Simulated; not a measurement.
MgS

```
S Mg
1.0
     4.03462    0.00000    0.00000
    -2.01731    3.49409    0.00000
     0.00000    0.00000    6.43229
S Mg
2 2
Cartesian
  2.0173 1.1647 5.6555
  0.0000 2.3294 2.4394
  0.0000 2.3294 6.4050
  2.0173 1.1647 3.1888
```

Space group P6₃mc; a cell that goes back to a database of computed crystals (as listed there, or changed since), not necessarily the ambient phase.

Theory: Kohn-Sham DFT of a periodic cell, HSE06 form with a typed share of exact exchange, built-in PAW.

Q: What can the converged valence pseudo-density and electron localisation function tell about the bonding?

A: Mg–S (2.47 Å): the density is about 0.36 e/Å³ at the midpoint; the ELF peaks at about 0.90 in the valence shell of S, 0.9 Å from its nucleus, and falls to about 0.05 next to Mg; a closed-shell, largely ionic contact.

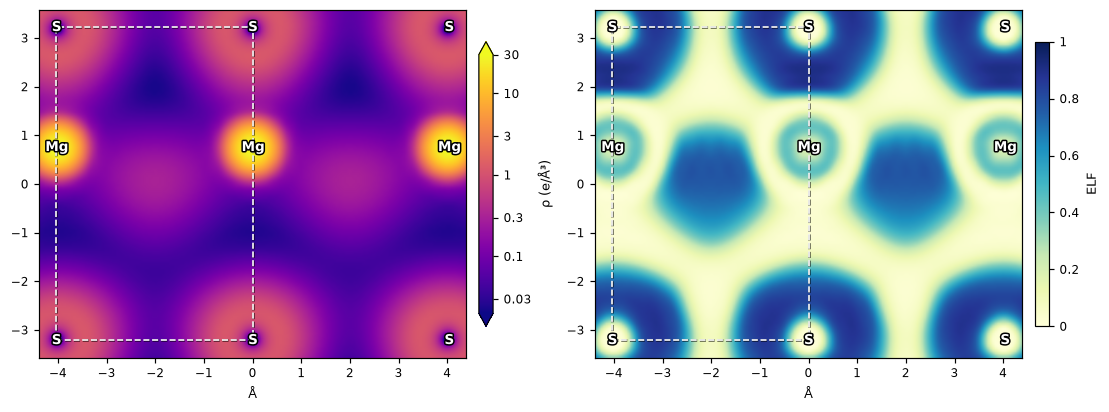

Computed valence pseudo-density and electron localisation function on the (010) plane of the conventional cell, in this order. 

Core electrons are frozen (PAW), and the valence fields are smoothed inside the atomic spheres.

Run time: a run of the calculation behind this (4 atoms in its input) took 4.1 s of wall time on 2 threads of AMD EPYC 9R45 (Zen 5), with a peak memory of 0.8 GiB. The host was shared, so the time is rough. The program was a development build.
